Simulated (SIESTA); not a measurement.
# Energy of ZrPt along an even scaling of the cell

System: ZrPt (2 atoms in the cell).
Method: Kohn-Sham DFT of a periodic cell, PBE, PseudoDojo 0.4 standard, converted to PSML, no spin polarisation (SIESTA 5.4.2).

The 7 runs differ only in the geometry, by an even scaling of the cell at fixed fractional positions. The structure derives from a Materials Project entry.

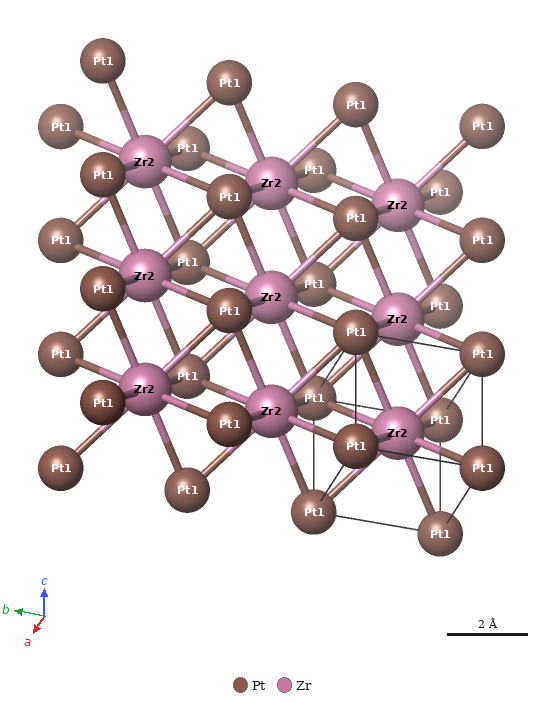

Figure 1. The structure of run 4 (ball-and-stick view of the cell of the calculation, repeated 1 × 3 × 3, seen at an oblique angle; atoms are numbered from 1 in the order of the input).

**Input file of run 4**
```
SystemName                      ZrPt
SystemLabel                     ZrPt
NumberOfSpecies                 2
NumberOfAtoms                   2
%block ChemicalSpeciesLabel
  1  78 Pt
  2  40 Zr
%endblock ChemicalSpeciesLabel
%include structure.fdf

%block kgrid.MonkhorstPack
    8   0   0  0.0
    0   8   0  0.0
    0   0   8  0.0
%endblock kgrid.MonkhorstPack
XC.Functional                   GGA
XC.Authors                      PBE
PAO.BasisSize                   DZP
PAO.EnergyShift                 0.003 Ry
Mesh.Cutoff                     800 Ry
OccupationFunction              FD
ElectronicTemperature           0.05 eV
MaxSCFIterations                120
SCF.MustConverge                false
SCF.Mixer.Method                Pulay
SCF.Mixer.Weight                0.25
SCF.Mixer.History               8
SCF.DM.Tolerance                5.0e-05
SCF.H.Tolerance                 1.0e-03 eV
WriteForces                     true
Charge.Mulliken                 end
%block PAO.Basis
  Pt 5
  n=5 0 2
    2.732 0.000
  n=6 0 2
    7.326 0.000
  n=5 1 2
    3.260 0.000
  n=6 1 1
    7.326
  n=5 2 2
    5.692 0.000
  Zr 5
  n=4 0 2
    3.497 0.000
  n=5 0 2
    9.041 0.000
  n=4 1 2
    4.057 0.000
  n=5 1 1
    9.041
  n=4 2 2
    7.356 0.000
%endblock PAO.Basis
```

**File structure.fdf of run 4**
```
LatticeConstant                 1.0 Ang
%block LatticeVectors
     3.3601110000     0.0000000000     0.0000000000
     0.0000000000     3.3601110000     0.0000000000
     0.0000000000     0.0000000000     3.3601110000
%endblock LatticeVectors
AtomicCoordinatesFormat         Fractional
%block AtomicCoordinatesAndAtomicSpecies
     0.0000000000     0.0000000000     0.0000000000  1  Pt
     0.5000000000     0.5000000000     0.5000000000  2  Zr
%endblock AtomicCoordinatesAndAtomicSpecies
```

Command:
```bash
siesta < ZrPt.fdf > ZrPt.out 2>&1
```

Run 5 differs from it as follows:
```diff
-     3.3601110000     0.0000000000     0.0000000000
-     0.0000000000     3.3601110000     0.0000000000
-     0.0000000000     0.0000000000     3.3601110000
+     3.3823640392     0.0000000000     0.0000000000
+     0.0000000000     3.3823640392     0.0000000000
+     0.0000000000     0.0000000000     3.3823640392
```

**Results, with one run withheld**

```tsv
run	volume per atom (Å³)	free energy per atom, from the lowest run given (meV)	pressure (GPa)
1	17.830	44.58	12.77
2	18.210	19.79	8.28
3	18.589	5.17	4.10
4	18.968	0.00	0.42
5	19.348	?	?
6	19.727	13.05	−5.88
7	20.107	30.21	−8.52
```

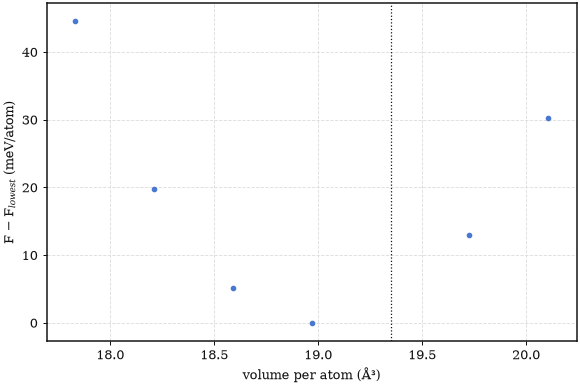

Figure 2. Free energy per atom of the runs given; the dotted line marks run 5.

Estimate the energy of run 5 from the others.

A cubic polynomial in V^(−2/3) (the Birch–Murnaghan form), fitted to the 6 runs given, misses them by at most 0.11 meV per atom. With x = V^(−2/3) − 0.14105 Å⁻², it reads F = 0.3918 + 1637.7 x + 1.1706e+06 x² + 1.1421e+06 x³ (meV per atom). At run 5 it gives 2.79 meV per atom, and the run itself gives 2.79. The slope of the fit gives a pressure −dF/dV of −2.85 GPa there, and the run prints −2.76 GPa. The two needn't agree exactly: the fit is approximate, and the printed stress carries an error of its own. The fit has its minimum at 19.019 Å³ per atom, where V d²F/dV² gives 172 GPa: the bulk modulus at this level, since symmetry fixes the shape and the positions.

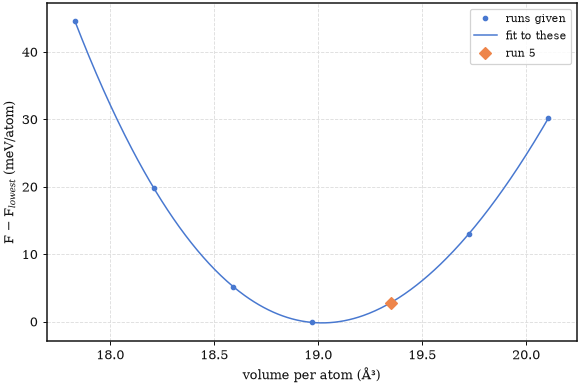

Figure 3. The fit and the withheld run.

**Some lines of the output (run 5)**
```
[...]
outcell: Cell volume (Ang**3)        :     38.6956
stepf: Fermi-Dirac step function
siesta: Etot    =     -4921.582804
siesta: FreeEng =     -4921.607378
        iscf     Eharris(eV)        E_KS(eV)     FreeEng(eV)     dDmax    Ef(eV) dHmax(eV)
siesta: E_KS(eV) =            -4932.2736
siesta: E_KS - E_eggbox =     -4932.2736
siesta: Etot    =     -4932.273563
siesta: FreeEng =     -4932.290776
siesta:         Fermi =      -4.896699
siesta: Cell volume =         38.695552 Ang**3
    Orbital volume contribution        =           2.781782 eV
```

Notes: Points of doubt noted for this run: mulliken charges of long orbitals. Spin–orbit coupling is left out, which matters for Pt. With a small basis of atomic orbitals these values can differ much from converged plane-wave results.

Time and hardware: 7 timed runs behind this (PBE single point; inputs of 2 atoms) took 78 to 90 s of wall time each (median 87 s), on one thread of Arm Neoverse V1. Launch command of the longest: `siesta ZrPt.fdf > ZrPt.out 2>&1`. The hosts were shared with other jobs, which can slow a run.
